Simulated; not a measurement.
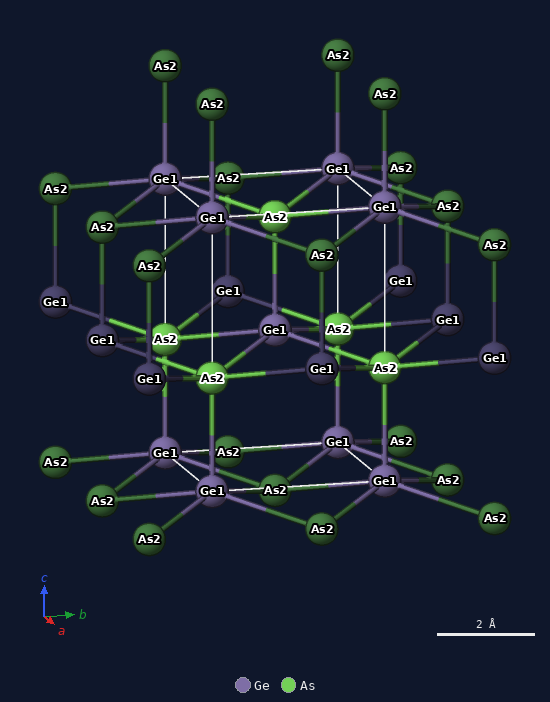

Fig. 1: The input geometry (ball-and-stick view of the cell 2 times as large as that of the calculation, set on its symmetry axes, seen slightly off an axis; neighbours outside the cell are drawn fainter; atoms are numbered from 1 in the order of the input).

**Single-point calculation, with input and output: GeAs**

The run: single-point calculation of GeAs (I4mm, 2 atoms in the cell). Method and program: DFT PBE, scalar-relativistic, plane waves, PAW.

The structure derives from an entry of the Crystallography Open Database. The run did not end well. Figures and captions count atoms from 1; the log counts them from 0 in places.

### The input
```yaml
crystal:
  lattice:
    - [-1.8575, 1.8575, 2.916]
    - [1.8575, -1.8575, 2.916]
    - [1.8575, 1.8575, -2.916]
  atoms:
    - { symbol: Ge, position: [0.0, 0.0, 0.0] }
    - { symbol: As, position: [0.414, 0.414, 0.0] }
basis:
  ecutwfc: 420
kpoints:
  mp_grid: { grid: [20, 20, 20] }
hamiltonian:
  xc: pbe
scf:
  occupations: { method: gaussian, width: 0.15 }
output:
  forces: true
  stress: true
  eigenvalues: true
```

Run on 1 thread of an Arm (aarch64) CPU, shared host.

Command:
```bash
dft run input.yaml --threads 1 --pin off --max-ram 1228MiB --backend cpu --events-out ev --progress --plain --runs-dir out
```

### Log
```
Engine: dft, aarch64-unknown-linux-gnu
Pseudopotentials: kind: paw
Pseudopotential: Ge, paw, valence charge 14, recommended cutoff 420 eV (normal), Ge.paw
Pseudopotential: As, paw, valence charge 15, recommended cutoff 420 eV (normal), As.paw
Functional definition: PBE
  parameter kappa = 0.804
  parameter beta = 0.06672455060314922
  exchange = pbe_x(kappa = kappa, mu = beta*pi^2/3)
  correlation = pbe_c(beta = beta)
Crystal: 2 atoms, lattice volume = 40.244 Å³
Basis set: ecut = 420 eV, 797 PW (Γ), exchange–correlation on 54×54×54 points (8 copies of the dense FFT grid, shifted against one another)
Bands: 19, of which v1, the nominal top of the filled ones, is band 15 counted from 1 (14 counted from 0)
Symmetry: 8 space group operations
Space group: I4mm (ITA 107), of the structure as read, at distance tolerance 3.4e-5 Å
k-points: 641 of 8000 (time reversal used)
Non-local potential: Ge, projectors of the file, l = 0: 2, l = 1: 2, l = 2: 3, l = 3: 1
Non-local potential: As, projectors of the file, l = 0: 2, l = 1: 2, l = 2: 3, l = 3: 1
PAW form: soft (Blöchl's): semilocal exchange-correlation on the pseudo side does not see the compensation charge
PAW one-centre angular grid: Ge, 590 points (default); XC on 64 Gauss nodes
PAW one-centre angular grid: As, 590 points (default); XC on 64 Gauss nodes
Initial density: superposition of atomic densities (neutral atoms: chi_scale 0, normalization atom), corrected by the library's trained network
Initial wavefunctions: pseudopotential atomic-orbital guess
Functional: x = pbe(κ = 0.804, μ = 0.2195149727645171), c = pbe(β = 0.06672455060314922)
SCF iter   1: F=—  HF=-9150.974676 eV  |F-HF|=—  |Δ(HF+E_count)|=         —  Δρ=1.09e-3  dr2=3.06e-4  ethr=1.77e-3  ⟨swp⟩=5.1  Hψ=55845  notcnv=0
preconditioner: auto → Kerker (q_TF=auto, 2.583 Å⁻¹)  [metal: Δε(μ)=0.006 eV  Ē_g=20.634 eV  σ=0.150 eV  W_gap=0.02  n_scr=14 (ndim 8)  ℏωp=25.5 eV  f_vac=0.000  D(μ)=0.58/eV (n_scr^D=0)]
SCF iter   2: F=—  HF=-9150.974416 eV  |F-HF|=—  |Δ(HF+E_count)|=   2.60e-4  Δρ=7.28e-4  dr2=1.70e-4  ethr=1.06e-6  ⟨swp⟩=2.1  Hψ=21523  notcnv=0
SCF iter   3: F=—  HF=-9150.974498 eV  |F-HF|=—  |Δ(HF+E_count)|=   8.17e-5  Δρ=3.41e-4  dr2=4.56e-5  ethr=5.86e-7  ⟨swp⟩=2.0  Hψ=18088  notcnv=0
SCF iter   4: F=—  HF=-9150.974522 eV  |F-HF|=—  |Δ(HF+E_count)|=   2.37e-5  Δρ=1.62e-4  dr2=4.98e-6  ethr=1.57e-7  ⟨swp⟩=2.0  Hψ=14918  notcnv=0
SCF iter   5: F=—  HF=-9150.974519 eV  |F-HF|=—  |Δ(HF+E_count)|=   2.76e-6  Δρ=5.04e-5  dr2=6.39e-7  ethr=1.72e-8  ⟨swp⟩=2.0  Hψ=17819  notcnv=0
SCF iter   6: F=—  HF=-9150.974519 eV  |F-HF|=—  |Δ(HF+E_count)|=   2.11e-7  Δρ=7.20e-6  dr2=3.05e-8  ethr=3.45e-10  ⟨swp⟩=3.1  Hψ=48802  notcnv=0
```

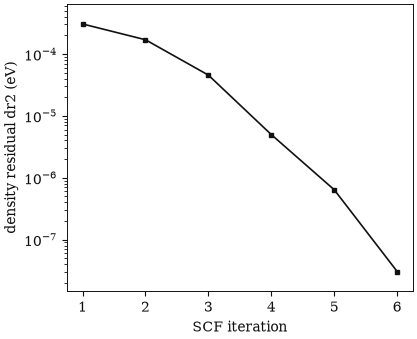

Fig. 2: Convergence of the self-consistent field: density residual dr2 against the SCF iteration. The run ended after 6 iterations.

### What the run reported

```tsv
quantity	value
outcome	stopped at the time limit
space group (tolerance 0.01 Å)	I4mm (107)
wall time	52 s
peak memory	0.71 GiB
```

The run was cut off by its time limit, so the output is incomplete.
